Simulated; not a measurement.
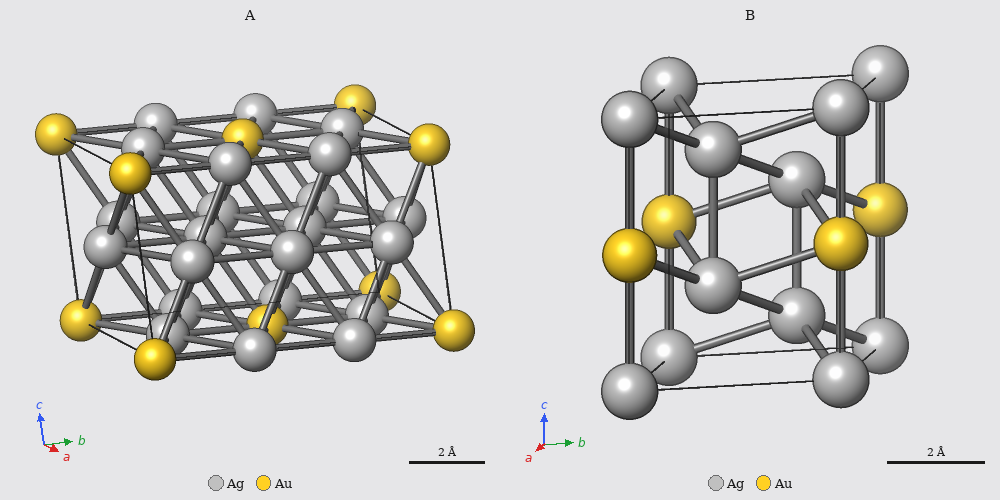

Two structures of Ag5Au, each relaxed to rest (conventional cells in solid outline, small ones repeated, not to one scale). Method: DFT PBE, scalar-relativistic, plane waves, PAW, without spin polarisation.

**Give the type and space group of each.**

A: 12 atoms a cell on a base-centred monoclinic lattice, C2/m. B: 6 atoms a cell on a primitive hexagonal lattice, P-3m1.

**Which of the two does the method prefer?**

A is lower, by 38 meV/atom at this level of theory (energies at zero smearing). Volumes: A 17.8, B 18.0 Å³/atom.

Timing: of two timed runs behind this (PBE cell relaxation), the shorter took 83 s of wall time and the longer 4.1 min, on one thread of Arm Neoverse V2. Shared hosts; development build.
